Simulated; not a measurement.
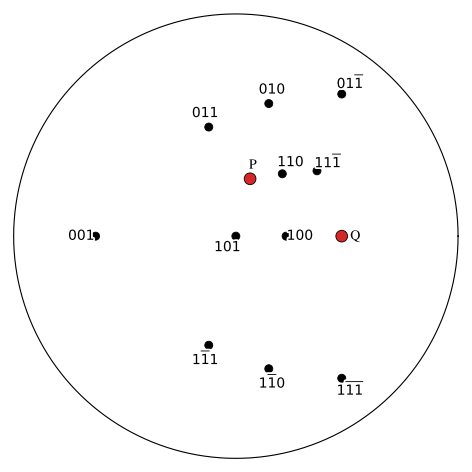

For EuSbAu, a calculation's input that goes back to an entry of the Crystallography Open Database (an earlier step may have relaxed or displaced it): stereographic projection of plane normals (upper hemisphere) centred on (1 0 1). Geometry calculated from the standardised cell; symmetry tolerance 0.002 Å.

a = 4.669 Å, b = 4.669 Å, c = 8.486 Å, α = 90.00°, β = 90.00°, γ = 120.00°.

### Index the poles marked P, Q.

P is (1 1 1), in four indices (1 1 −2 1), 29.8° from the centre; Q is (1 0 −1), in four indices (1 0 −1 −1), 51.0° from the centre.

### What is the angle between the normals of (1 −1 1) and (1 −1 0), and what are their d_hkl = 1/|g|?

25.5°; d = 3.650 Å and 4.043 Å.

Timing: the calculation behind this (6 atoms in its input) took 3.2 min on 2 threads (processor not recorded). The program was a development build.
